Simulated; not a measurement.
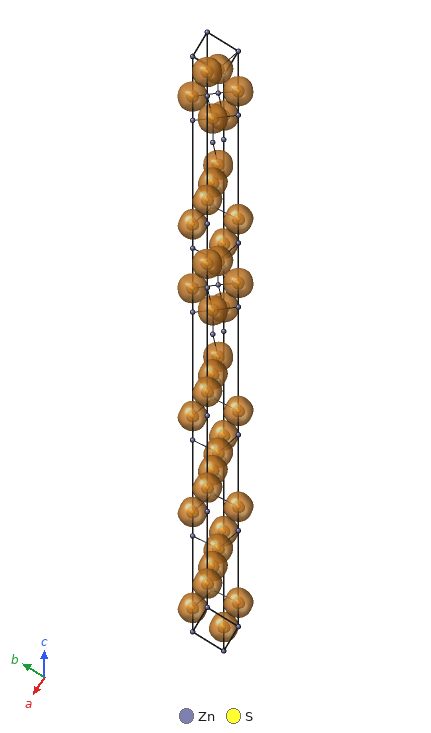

The picture shows: ZnS. Isosurface of the ELF at 0.65 (orange), seen at an oblique angle. Core shells and regions of very low density are left out. Sticks mark near contacts.

Space group P3m1; a cell that goes back to a database of computed crystals (as listed there, or changed since), not necessarily the ambient phase; computed pressure about 2 GPa in this cell.

Theory: DFT, PBE, plane-wave PAW, default files, scalar-relativistic, frozen cores not responding.

In a PAW calculation such maps are meaningful between the atoms, not at the nuclei.

Identify the bonds, lone pairs and shells in this picture.

Answer. The surface consists of 18 regions wrapped around S (the valence shell of each), counted in one cell of 36 atoms. Regions shared between cells count once. Profiles from the grid: Zn–S (2.33 Å): the ELF peaks at about 0.90 in the valence shell of S, 0.9 Å from its nucleus, and is about 0.55 at the midpoint.

Metal or insulator at this level of theory?

Answer. It is gapped, with a Kohn–Sham gap of 2.2 eV on the k-point mesh (the band edges may lie off the mesh, which would make the gap smaller).

Cost: the run behind this (36 atoms in its input) took 3.1 min (wall time) on one thread of Intel Xeon Platinum 8488C (Sapphire Rapids), with a peak memory of 1.7 GiB. Launch command: `dft run input.yaml --threads 1 --pin off --max-ram 3072MiB --backend cpu --events-out ev --progress --plain --runs-dir out`. The host was shared with other jobs. The program was a development build.
